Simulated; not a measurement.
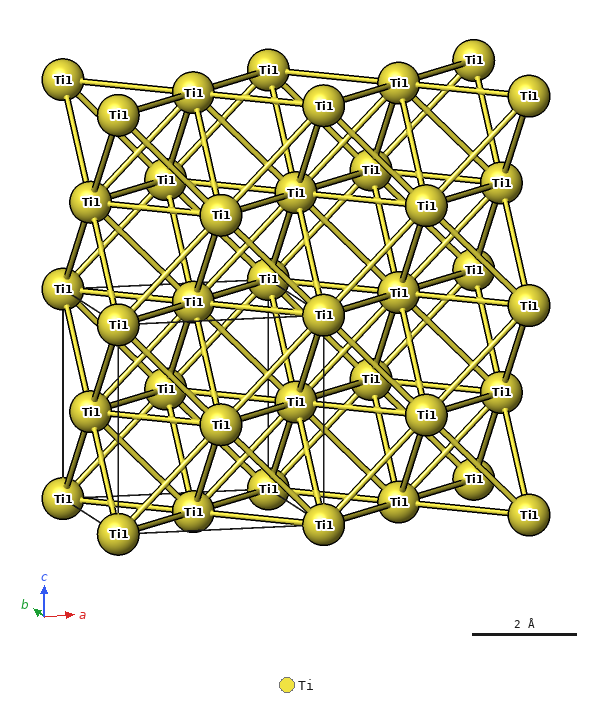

Figure 1. The structure as given in the input (ball-and-stick view of the cell 4 times as large as that of the calculation, set on its symmetry axes, repeated 2 × 1 × 2, seen slightly off an axis; atoms are numbered from 1 in the order of the input). An atom can appear more than once, as a periodic image.

## Single-point calculation of Ti

System: Ti (Fm-3m, 1 atom in the cell).
Method: DFT, r2SCAN, plane waves, PAW, Ueff = -5 eV on Ti d, no spin polarisation.

The structure derives from an entry of the Crystallography Open Database. Some settings of this run were made unusual or wrong on purpose. Figures and captions count atoms from 1; the log counts them from 0 in places.

The program's output
```
Ti: projections on atomic orbitals take those of the free atom [Ne] 3s2 3p6 3d2 4s2, of charge +0.00 (hamiltonian.pseudopotentials.projection_atoms); the dataset's partial waves leave at most 4.1e-7 of an orbital's norm unspanned inside its sphere
Engine: dft, x86_64-unknown-linux-gnu
Pseudopotentials: kind: paw
Pseudopotential: Ti, paw, valence charge 12, recommended cutoff 500 eV (meta_gga), Ti.paw
Functional definition: r2SCAN
  parameter k0 = 0.174
  parameter k1 = 0.065
  parameter a1 = 4.9479
  exchange = r2scan_x(k0 = k0, k1 = k1, a1 = a1)
  correlation = r2scan_c
Crystal: 1 atoms, lattice volume = 17.360 Å³
Basis set: ecut = 500 eV, 459 PW (Γ), exchange–correlation on 96×96×96 points (64 copies of the dense FFT grid, shifted against one another)
Bands: 10, of which v1, the nominal top of the filled ones, is band 6 counted from 1 (5 counted from 0)
Symmetry: 48 space group operations
Space group: Fm-3m (ITA 225), of the structure as read, at distance tolerance 2.6e-5 Å
k-points: 195 of 5832
Non-local potential: Ti, projectors of the file, l = 0: 3, l = 1: 2, l = 2: 3, l = 3: 1
PAW form: soft (Blöchl's): semilocal exchange-correlation on the pseudo side does not see the compensation charge
PAW frozen core: Ti, regenerated for the run's functional (the file was generated under x = pbe(κ = 0.804, μ = 0.2195149727645171), c = pbe(β = 0.06672455060314922))
PAW one-centre angular grid: Ti, 590 points (default); XC on 160 Gauss nodes
Initial density: superposition of atomic densities (chi_scale 0.1, normalization cell)
Initial wavefunctions: pseudopotential atomic-orbital guess
Functional: x = r2scan, c = r2scan; τ floored in thin density (d = 2e-4 eV/Å³)
iter 1 solved again at ethr=2.25e-3 eV; its pass at ethr=3.10e-3 eV (dr2=2.70e-1 eV) is discarded
SCF iter   1: F=—  HF=-2509.912596 eV  |F-HF|=—  |Δ(HF+E_count)|=         —  Δρ=4.10e-2  dr2=2.71e-1  dr2_τ=1.05e-2  ethr=2.25e-3  ⟨swp⟩=1.0  Hψ=13444  notcnv=0
preconditioner: auto → none  [metal: Δε(μ)=0.020 eV  Ē_g=4.720 eV  σ=0.100 eV  W_gap=0.11  n_scr=0 (ndim 8)  ℏωp=17.8 eV  f_vac=0.000  D(μ)=1.45/eV (n_scr^D=14)]
SCF iter   2: F=—  HF=-2509.653439 eV  |F-HF|=—  |Δ(HF+E_count)|=   2.59e-1  Δρ=1.06e-2  dr2=7.76e-3  dr2_τ=4.61e-3  ethr=2.25e-3  ⟨swp⟩=2.3  Hψ=3695  notcnv=0
SCF iter   3: F=—  HF=-2509.582551 eV  |F-HF|=—  |Δ(HF+E_count)|=   7.09e-2  Δρ=7.68e-3  dr2=1.08e-2  dr2_τ=8.49e-4  ethr=6.46e-5  ⟨swp⟩=2.0  Hψ=3897  notcnv=0
SCF iter   4: F=—  HF=-2509.572677 eV  |F-HF|=—  |Δ(HF+E_count)|=   9.87e-3  Δρ=7.93e-4  dr2=4.62e-5  dr2_τ=1.29e-5  ethr=6.46e-5  ⟨swp⟩=2.4  Hψ=4142  notcnv=0
SCF iter   5: F=—  HF=-2509.572714 eV  |F-HF|=—  |Δ(HF+E_count)|=   3.67e-5  Δρ=1.49e-4  dr2=2.63e-6  dr2_τ=1.20e-7  ethr=3.85e-7  ⟨swp⟩=2.5  Hψ=3096  notcnv=0
SCF iter   6: F=-2509.572715 eV  HF=-2509.572715 eV  |F-HF|=5.63e-8  |Δ(HF+E_count)|=   1.36e-6  Δρ=1.90e-5  dr2=4.31e-8  dr2_τ=6.46e-9  ethr=8.33e-10  ⟨swp⟩=3.0  Hψ=7826  notcnv=0
SCF 1 converged in 6 iterations: F = -2509.572715 eV  dr2 = 4.31e-8
  greatest PAW one-centre occupation: 1.000 electrons in one spin orbital (limit 2), on the Ti atom at site 0 (counted from 0), in its partial waves of l = 1
SCF converged after 6 iterations
Free energy (F): -2509.572715 eV
Harris-Foulkes:  -2509.572715 eV  (|F-HF|=5.63e-8)
Internal energy: -2509.564989 eV  (E = F + TS)
E sigma→0 (E₀):  -2509.568852 eV
Entropy (-TS):   -0.007726 eV (-7.726 meV/atom)
Fermi energy:    12.660427 eV
--- Per-component energies (eV) ---
  E_band       = -169.980335
  E_kinetic    = 273.422785
  E_local      = -814.454612  (includes V_loc(G=0)·N_el)
  E_nonlocal   = 8.642370
  E_hartree    = 335.051957
  E_xc         = -92.674792
  E_vxc        = -132.619875  (∫ρ·V_xc dr)
  E_hubbard    = -5.334462  (on-site DFT+U / exact-exchange correction)
  E_vhub       = -2.917440  (the Hubbard potential's part of the band-sum identity)
  E_paw        = -1057.488642  (= ΣΔE_a)
  E_vpaw       = -181.375941  (= ΣTr[D̂ρ^β])
  E_aug_tail   = 0.000090  (compensation charges beyond the density's cutoff)
  E_vtau       = 9.225239  (kinetic-family band-sum trace: ∫τ·v_τ [+ j·A + Jᵃ·Aᵃ] dr)
  E_ewald      = -1156.476226
  E_core_change = -0.253457  (= ΣΔE_core)
  E_smearing   = -0.007726  (= −TS)
  E_closure    = -0.000000  (closes the sum)
  Σ components = -2509.572715   (vs F -2509.572715, Δ=0.00e0)
--- Forces (eV/Å), atoms counted from 1 ---
  atom   1  Ti    -0.00000000    -0.00000000     0.00000000
  max |Σ_I F_I| component: 6.16e-32 eV/Å
--- Stress (GPa, compression-positive) ---
       -6.945234      -0.000000      -0.000000
        0.000000      -6.945234       0.000000
        0.000000      -0.000000      -6.945234
  P = ⅓ Tr σ = -6.9452 GPa (-69.452 kbar)
--- Band table (eV; the first three rows and the last of 195) ---
  k-point 0: bands = ["-45.4430", "-20.2603", "-20.2603", "-20.2603", "6.7989", "13.6452", "13.6452", "13.6452", "15.2116", "15.2116"]
  k-point 1: bands = ["-45.4391", "-20.2826", "-20.2630", "-20.2630", "6.9040", "13.5748", "13.6834", "13.6834", "15.1854", "15.1854"]
  k-point 2: bands = ["-45.4281", "-20.3469", "-20.2709", "-20.2709", "7.2108", "13.3837", "13.7808", "13.7808", "15.1275", "15.1275"]
  k-point 194: bands = ["-45.2717", "-20.7598", "-20.6871", "-20.5248", "10.7072", "11.9159", "12.5367", "14.8653", "16.7738", "21.4947"]
Occupation matrices written to [file]
```

The run was set up as follows.

The input
```yaml
crystal:
  lattice:
    - [0.0, -2.0551516148, -2.0551516148]
    - [2.0551516148, 0.0, -2.0551516148]
    - [2.0551516148, -2.0551516148, 0.0]
  atoms:
    - { symbol: Ti, position: [0.0, 0.0, 0.0] }
basis:
  ecutwfc: 500
kpoints:
  mp_grid: { grid: [18, 18, 18] }
hamiltonian:
  xc: r2scan
  hubbard: { sites: [{ species: Ti, l: d, u_eff: -5.0 }] }
scf:
  occupations: { method: gaussian, width: 0.1 }
  max_iter: 60
output:
  forces: true
  eigenvalues: true
  stress: true
```

Launch command:
```bash
dft run input.yaml --threads 2 --pin off --max-ram 5120MiB --backend cpu --events-out ev --progress --plain --runs-dir out
```

Outcome

```tsv
quantity	value
outcome	converged
space group (tolerance 0.01 Å)	Fm-3m (225)
electrons treated	12
free energy	−2509.5727 eV
Fermi energy	12.660 eV
gap on the k-point mesh	none (metallic)
pressure	−6.95 GPa
largest force (length of the vector)	under 0.001 eV/Å
hardware	2 threads of AMD EPYC (Zen 3), 32 GiB of memory available, shared host
wall time	3.2 s (CPU time 6 s)
peak memory	0.43 GiB
```

What went wrong

The input was spoiled on purpose: an enormous or negative U (`hamiltonian.hubbard`). Such a U lies far outside the physical range. The run converged all the same; its numbers are those of the faulty input and shouldn't be used.
